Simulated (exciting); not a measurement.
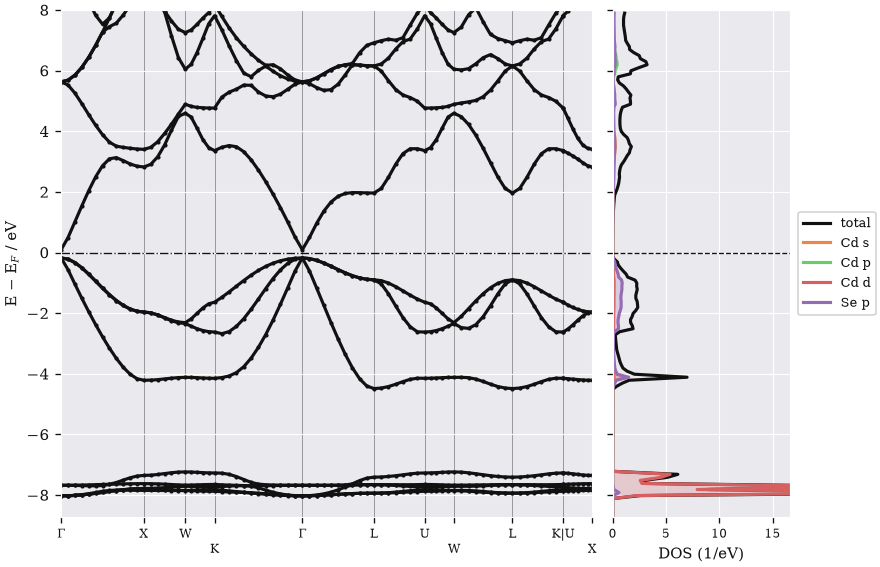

Band structure and density of states. Energies are counted from the Fermi level. The partial curves are projected inside the muffin-tin spheres; the rest of the total lies in parts that aren't drawn and between the spheres.

System: zincblende CdSe, space group F-43m, 2 atoms in the primitive cell.

Space group F-43m (No. 216). a = 6.141 Å, b = 6.141 Å, c = 6.141 Å, α = 90.00°, β = 90.00°, γ = 90.00°
```csv
atom,site,symmetry,x,y,z
Cd,4a,-43m,0.0000,0.0000,0.0000
Se,4d,-43m,0.2500,0.2500,0.7500
```

exciting; LDA, all-electron LAPW+lo, shipped species files, valence relativity iora*, no spin polarisation, no spin-orbit coupling, 8×8×8 k mesh, Fermi-Dirac smearing of 0.05 eV.

Read off the fundamental gap and say whether it is direct.

Answer. The material is gapped. The gap along this path is 0.27 eV and direct: both edges lie at Γ.

What are the direct gaps at X, Γ and U?

Answer. The direct gaps are 4.79 eV at X, 0.27 eV at Γ and 5.00 eV at U.

Which states form the top of the valence band?

Answer. By projected weight, the top eV of the valence band is Se p (79 %) and Cd d (13 %).

Spin-orbit coupling is left out, which matters for Se. LDA, GGA and most meta-GGA functionals understate gaps. The usual form of CdSe is wurtzite, though both occur.

The LDA band structure behind this (2 atoms in its input) took 6.5 min (wall time) on one thread of AMD EPYC 7R43 (Zen 3). Launch command: `OMP_NUM_THREADS=1 exciting_smp`. The host was shared, so the time is rough.
